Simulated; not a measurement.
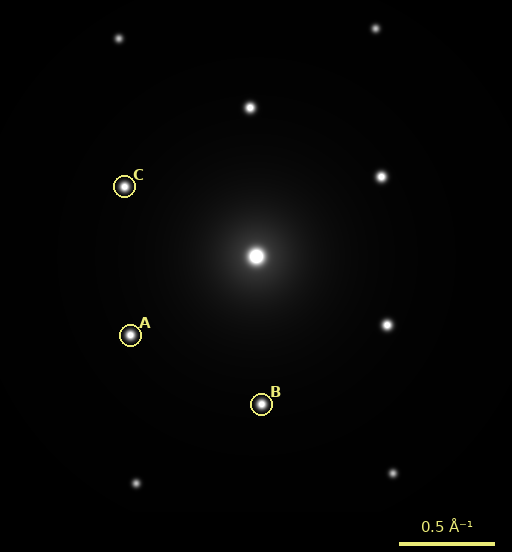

Computed electron diffraction pattern, 200 kV, single scattering only, B = 0.5 Å². The zone axis points towards the electron source and the pattern is seen from the source side.

The sample is Cu, space group Fm-3m (No. 225), a = 3.615 Å. Structure: the input geometry of an electronic-structure calculation (not necessarily at equilibrium).

```cif
data_structure
_symmetry_space_group_name_H-M 'Fm-3m'
_symmetry_Int_Tables_number 225
_cell_length_a 3.6150
_cell_length_b 3.6150
_cell_length_c 3.6150
_cell_angle_alpha 90.000
_cell_angle_beta 90.000
_cell_angle_gamma 90.000
_cell_volume 47.24
loop_
_atom_site_label
_atom_site_type_symbol
_atom_site_symmetry_multiplicity
_atom_site_Wyckoff_symbol
_atom_site_fract_x
_atom_site_fract_y
_atom_site_fract_z
_atom_site_occupancy
Cu1 Cu 4 a 0.00000 0.00000 0.00000 1
```

Spot A is indexed -2 0 2 and spot B 0 -2 2.

Q: Index the other marked spot.

A: C = A − B = -2 2 0 (d = 1.278 Å).

Q: Give [uvw].

A: The cross product of A and B is parallel to [111]; every spot obeys hu + kv + lw = 0.

The run behind this took 0.87 s of wall time on 2 threads of Intel Xeon Platinum 8375C (Ice Lake), with a peak memory of 0.3 GiB. Launch command: `dft run input.yaml --threads 2 --pin off --max-ram 5120MiB --backend cpu --events-out ev --progress --plain --runs-dir out`. The host was shared, and the program was a development build.
